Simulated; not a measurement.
# TiAl: one change and its effect

System: TiAl (2 atoms in the cell).
Method of run A: DFT PBEsol, scalar-relativistic, plane waves, PAW, no spin polarisation.

The structure derives from an entry of the Crystallography Open Database. Text and figures count atoms from 1; the logs count them from 0 in places.

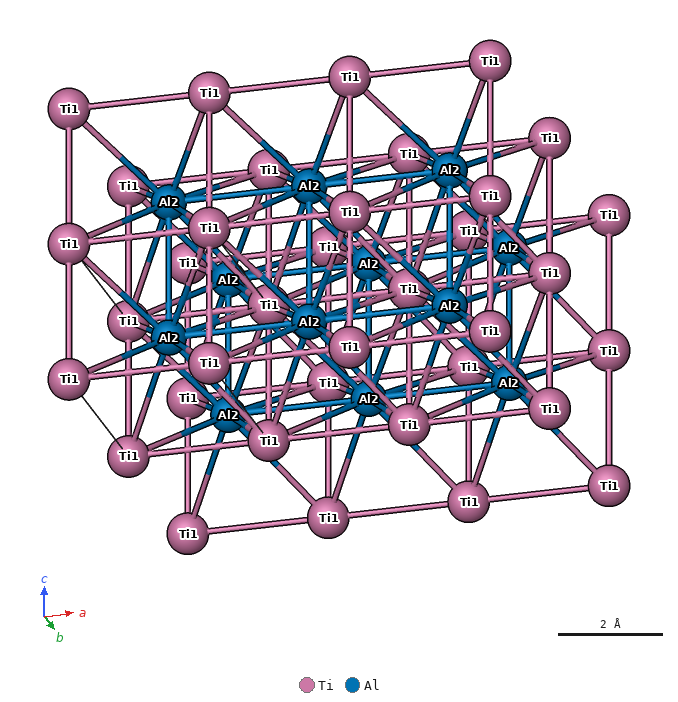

**Figure 1.** The input geometry (ball-and-stick view of the cell of the calculation, set on other vectors, repeated 3 × 2 × 2, seen at an oblique angle; atoms are numbered from 1 in the order of the input). Near neighbours in the crystal (not all of them lie inside the picture): Ti has 8 Al at 2.81 to 2.90 Å and 4 Ti at 2.84 Å; Al has 4 Al at 2.84 Å and 8 Ti at 2.81 to 2.90 Å.

## Input file, run A
```yaml
crystal:
  lattice:
    - [2.8373, 0.0, 0.0]
    - [0.0, 2.8373, 0.0]
    - [0.0, 0.0, 4.0591]
  atoms:
    - { symbol: Ti, position: [0.0, 0.0, 0.0] }
    - { symbol: Al, position: [0.535244775, 0.5, 0.5] }
basis:
  ecutwfc: 420
kpoints:
  mp_grid: { grid: [16, 16, 12] }
hamiltonian:
  xc: pbesol
scf:
  occupations: { method: gaussian, width: 0.15 }
output:
  forces: true
  stress: true
  eigenvalues: true
```

Command:
```bash
dft run input.yaml --threads 1 --pin off --max-ram 1228MiB --backend cpu --events-out ev --progress --plain --runs-dir out
```

Hardware: 1 thread of an Arm (aarch64) CPU, shared host.

## Output, shortened to warnings, some set-up lines, iterations and results (run A)
```
Basis set: ecut = 420 eV, 657 PW (Γ), exchange–correlation on 40×40×60 points (8 copies of the dense FFT grid, shifted against one another)
Symmetry: 4 space group operations
k-points: 567 of 3072 (time reversal used)
Initial density: superposition of atomic densities (neutral atoms: chi_scale 0, normalization atom), corrected by the library's trained network
[...]
SCF iter   1: F=—  HF=-2999.242387 eV  |F-HF|=—  |Δ(HF+E_count)|=         —  Δρ=4.21e-3  dr2=3.94e-3  ethr=1.77e-3  ⟨swp⟩=5.0  Hψ=33912  notcnv=0
SCF iter   2: F=—  HF=-2999.241323 eV  |F-HF|=—  |Δ(HF+E_count)|=   1.06e-3  Δρ=2.01e-3  dr2=1.41e-3  ethr=2.63e-5  ⟨swp⟩=1.8  Hψ=13334  notcnv=0
SCF iter   3: F=—  HF=-2999.241001 eV  |F-HF|=—  |Δ(HF+E_count)|=   3.22e-4  Δρ=3.39e-4  dr2=3.18e-5  ethr=9.40e-6  ⟨swp⟩=2.1  Hψ=9150  notcnv=0
SCF iter   4: F=—  HF=-2999.240970 eV  |F-HF|=—  |Δ(HF+E_count)|=   3.10e-5  Δρ=1.11e-4  dr2=3.80e-6  ethr=2.12e-7  ⟨swp⟩=2.2  Hψ=9288  notcnv=0
SCF iter   5: F=—  HF=-2999.240969 eV  |F-HF|=—  |Δ(HF+E_count)|=   4.26e-7  Δρ=2.61e-5  dr2=1.68e-7  ethr=2.53e-8  ⟨swp⟩=1.3  Hψ=7248  notcnv=0
SCF iter   6: F=-2999.240969 eV  HF=-2999.240969 eV  |F-HF|=1.01e-10  |Δ(HF+E_count)|=  2.58e-10  Δρ=3.31e-6  dr2=1.77e-9  ethr=6.67e-10  ⟨swp⟩=4.1  Hψ=19202  notcnv=0
SCF 1 converged in 6 iterations: F = -2999.240969 eV  dr2 = 1.77e-9
SCF converged after 6 iterations
Free energy (F): -2999.240969 eV
Harris-Foulkes:  -2999.240969 eV  (|F-HF|=1.01e-10)
Internal energy: -2999.220182 eV  (E = F + TS)
E sigma→0 (E₀):  -2999.230576 eV
Entropy (-TS):   -0.020787 eV (-10.394 meV/atom)
Fermi energy:    10.786528 eV
--- Per-component energies (eV) ---
  E_band       = -166.395519
  E_kinetic    = 295.964222
  E_local      = -1079.372563  (includes V_loc(G=0)·N_el)
  E_nonlocal   = 20.415626
  E_hartree    = 461.198208
  E_xc         = -136.427706
  E_vxc        = -151.082736  (∫ρ·V_xc dr)
  E_paw        = -1477.730636  (= ΣΔE_a)
  E_vpaw       = -174.715783  (= ΣTr[D̂ρ^β])
  E_aug_tail   = 0.000112  (compensation charges beyond the density's cutoff)
  E_ewald      = -1083.425967
  E_core_change = 0.158523  (= ΣΔE_core)
  E_smearing   = -0.020787  (= −TS)
  E_closure    = 0.000000  (closes the sum)
  Σ components = -2999.240969   (vs F -2999.240969, Δ=0.00e0)
--- Forces (eV/Å), atoms counted from 1 ---
  atom   1  Ti     0.42504491     0.00000000     0.00000000
  atom   2  Al    -0.42503570     0.00000000     0.00000000
  max |Σ_I F_I| component: 9.21e-6 eV/Å
--- Stress (GPa, compression-positive) ---
       -4.137414       0.000000       0.000000
        0.000000      -3.999102       0.000000
        0.000000       0.000000      -2.927327
  P = ⅓ Tr σ = -3.6879 GPa (-36.879 kbar)
```

Run B used a changed input.

## The two runs side by side

```csv
quantity,run A,run B
outcome,converged,converged
free energy per atom (eV),−1499.6205,−1499.6285
"energy per atom, smearing taken to zero (eV)",−1499.6153,−1499.6233
gap on the mesh (eV),0.00,0.00
pressure (GPa),−3.69,−3.87
largest force (eV/Å),0.425,0.213
SCF iterations,6,6
irreducible k-points,567,567
plane waves at Γ,657,657
wall time (shared host),15 s,14 s
```

Which change of the input explains these differences?

The change (lines with − go, lines with + come):
```diff
-    - { symbol: Al, position: [0.535244775, 0.5, 0.5] }
+    - { symbol: Al, position: [0.5176223875, 0.5, 0.5] }
```

With the same functional and potentials, run B lies 8.0 meV per atom lower. The pressure goes from −3.69 to −3.87 GPa. The largest force goes from 0.425 to 0.213 eV/Å. The number of SCF iterations is the same.

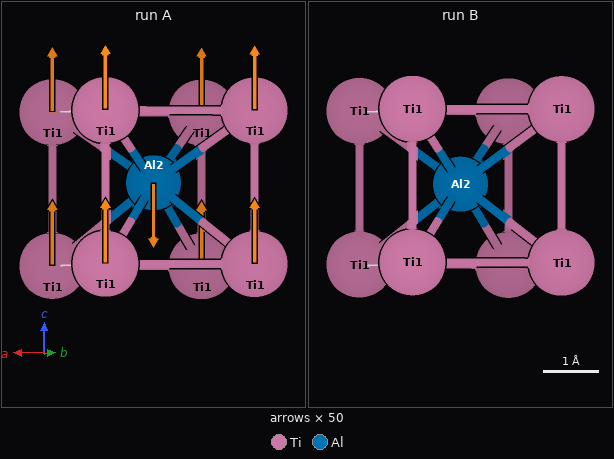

**Figure 2.** The two input geometries at one scale (ball-and-stick view of the cell of the calculation, set on other vectors, seen at an oblique angle). The orange arrows on the first give the shifts of the atoms relative to the cell, magnified 50 times. The largest moves, 0.025 Å, are those of Ti1 and Al2. Largest moves by element: Ti 0.025 Å, Al 0.025 Å. The cell doesn't change. Among the contacts that change: Ti1–Al2 2.905 → 2.879 Å.

## Output, shortened to warnings, some set-up lines, iterations and results (run B)
```
Basis set: ecut = 420 eV, 657 PW (Γ), exchange–correlation on 40×40×60 points (8 copies of the dense FFT grid, shifted against one another)
Symmetry: 4 space group operations
k-points: 567 of 3072 (time reversal used)
Initial density: superposition of atomic densities (neutral atoms: chi_scale 0, normalization atom), corrected by the library's trained network
[...]
SCF iter   1: F=—  HF=-2999.258355 eV  |F-HF|=—  |Δ(HF+E_count)|=         —  Δρ=4.24e-3  dr2=3.97e-3  ethr=1.77e-3  ⟨swp⟩=5.0  Hψ=33893  notcnv=0
SCF iter   2: F=—  HF=-2999.257293 eV  |F-HF|=—  |Δ(HF+E_count)|=   1.06e-3  Δρ=2.03e-3  dr2=1.42e-3  ethr=2.65e-5  ⟨swp⟩=1.8  Hψ=13346  notcnv=0
SCF iter   3: F=—  HF=-2999.256970 eV  |F-HF|=—  |Δ(HF+E_count)|=   3.23e-4  Δρ=3.42e-4  dr2=3.21e-5  ethr=9.49e-6  ⟨swp⟩=2.1  Hψ=9146  notcnv=0
SCF iter   4: F=—  HF=-2999.256939 eV  |F-HF|=—  |Δ(HF+E_count)|=   3.08e-5  Δρ=1.12e-4  dr2=3.83e-6  ethr=2.14e-7  ⟨swp⟩=2.2  Hψ=9341  notcnv=0
SCF iter   5: F=—  HF=-2999.256939 eV  |F-HF|=—  |Δ(HF+E_count)|=   4.31e-7  Δρ=2.66e-5  dr2=1.76e-7  ethr=2.55e-8  ⟨swp⟩=1.3  Hψ=7205  notcnv=0
SCF iter   6: F=-2999.256939 eV  HF=-2999.256939 eV  |F-HF|=1.15e-10  |Δ(HF+E_count)|=  8.03e-10  Δρ=3.30e-6  dr2=1.78e-9  ethr=6.67e-10  ⟨swp⟩=4.1  Hψ=19190  notcnv=0
SCF 1 converged in 6 iterations: F = -2999.256939 eV  dr2 = 1.78e-9
SCF converged after 6 iterations
Free energy (F): -2999.256939 eV
Harris-Foulkes:  -2999.256939 eV  (|F-HF|=1.15e-10)
Internal energy: -2999.236232 eV  (E = F + TS)
E sigma→0 (E₀):  -2999.246585 eV
Entropy (-TS):   -0.020706 eV (-10.353 meV/atom)
Fermi energy:    10.789570 eV
--- Per-component energies (eV) ---
  E_band       = -166.397856
  E_kinetic    = 295.926854
  E_local      = -1079.122662  (includes V_loc(G=0)·N_el)
  E_nonlocal   = 20.391953
  E_hartree    = 461.089757
  E_xc         = -136.420505
  E_vxc        = -151.073996  (∫ρ·V_xc dr)
  E_paw        = -1477.718579  (= ΣΔE_a)
  E_vpaw       = -174.698744  (= ΣTr[D̂ρ^β])
  E_aug_tail   = 0.000112  (compensation charges beyond the density's cutoff)
  E_ewald      = -1083.541685
  E_core_change = 0.158523  (= ΣΔE_core)
  E_smearing   = -0.020706  (= −TS)
  E_closure    = 0.000000  (closes the sum)
  Σ components = -2999.256939   (vs F -2999.256939, Δ=0.00e0)
--- Forces (eV/Å), atoms counted from 1 ---
  atom   1  Ti     0.21332389     0.00000000     0.00000000
  atom   2  Al    -0.21331966     0.00000000     0.00000000
  max |Σ_I F_I| component: 4.23e-6 eV/Å
--- Stress (GPa, compression-positive) ---
       -4.172536       0.000000       0.000000
        0.000000      -4.138305       0.000000
        0.000000       0.000000      -3.301749
  P = ⅓ Tr σ = -3.8709 GPa (-38.709 kbar)
```
